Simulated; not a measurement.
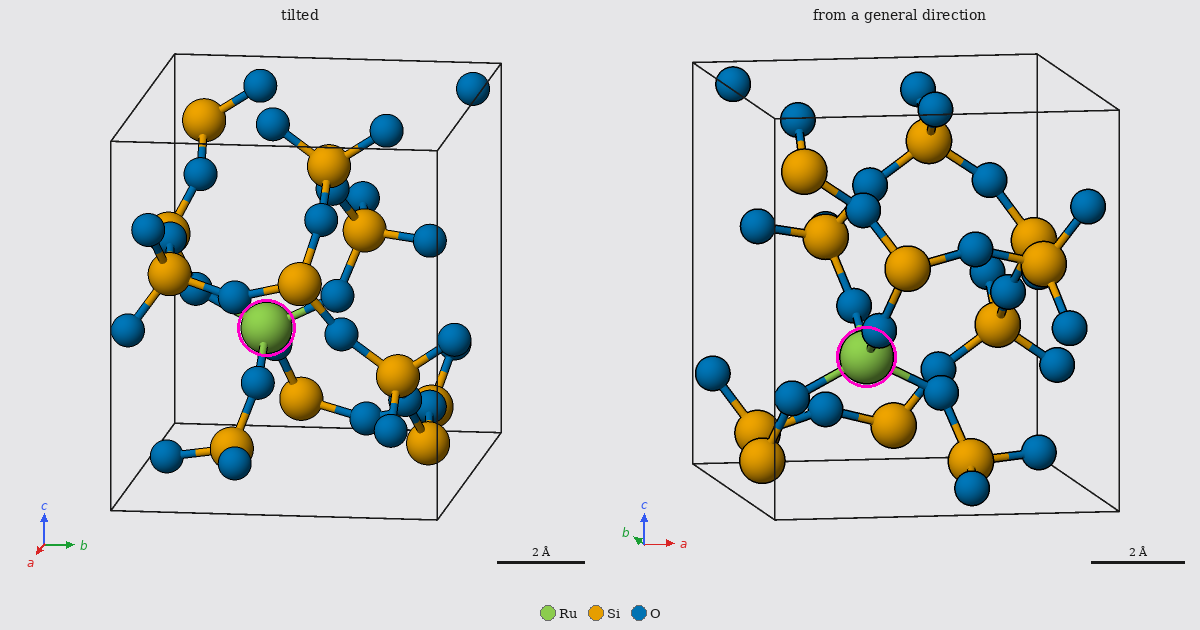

Ball-and-stick representation of a periodic structure, projected slightly off an axis and from a general direction. Lines trace the edges of the supercell. The host is SiO$_{2}$, in a cell of 36 sites, and the cell is neutral. A ring marks the defect's site.

Where does the cell differ from the host, and how?

Answer. Ruthenium on a silicon site (a substitutional impurity). It is bonded to four O in a distorted tetrahedral arrangement at about 1.9 Å.

All computed values are from the program, DFT PBE, scalar-relativistic, plane waves, PAW. Settings: an energy cutoff of 420 eV, the zone sampled with 2×2×2 points, Gaussian smearing of 0.01 eV, collinear spins.

Does the defect leave unpaired spin?

Answer. No net moment in this solution.

The atoms were relaxed in the host's cell with DFT PBE, scalar-relativistic, plane waves, PAW.

The PBE relaxation behind this (36 atoms in its input) took 28 s of wall time on 4 threads of Arm Neoverse V2, with a peak memory of 1.6 GiB. The machine was shared, and the program was a development build.
